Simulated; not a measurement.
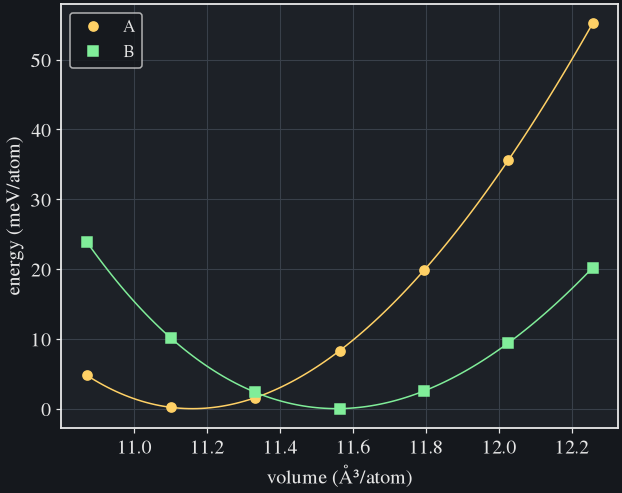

The figure compares two calculations of the energy against volume, each curve from its own zero. The first is for GaN, space group P6_3mc (No. 186).

The cell holds 8 atoms.

Computed with an electronic-structure code: plane-wave DFT, no spin polarisation; energies at scaled volumes of the given cell, shape and fractions fixed, counted from the fit's minimum, third-order Birch-Murnaghan fit. Level: PBE.

- k mesh: 10×10×3
- occupations: Fermi–Dirac
- smearing width: 0.05 eV
- potentials: built-in PAW
- wave cutoff: 420 eV
- density cutoff: 1680 eV

In the second, the level changes from PBE to r2SCAN. The second calculation uses wave cutoff 500.0 eV.

### Which of A and B is the second calculation, and what did the change do?

A. The equilibrium volume falls from 11.55 to 11.16 Å³/atom (−3.4 %) and the bulk modulus rises from 169 to 194 GPa (+15 %).

For both, limits of the calculation: the atomic fractions, and in a volume scan the shape, are frozen while scaling, which makes layered, chain and framework solids too stiff.

V0 and the bulk modulus come from third-order Birch–Murnaghan fits.

Wall times with 8 atoms in the input: PBE single point (7 runs), 3.1 to 4.7 s each; r2SCAN single point (7 runs), 6.6 to 10 s each; PBE equation of state, 24 s; r2SCAN equation of state, 58 s. They ran on 4 threads of Arm Neoverse V1. The times give a sense of scale, and aren't a controlled comparison. The hosts were shared, so the times are rough. The program was a development build.
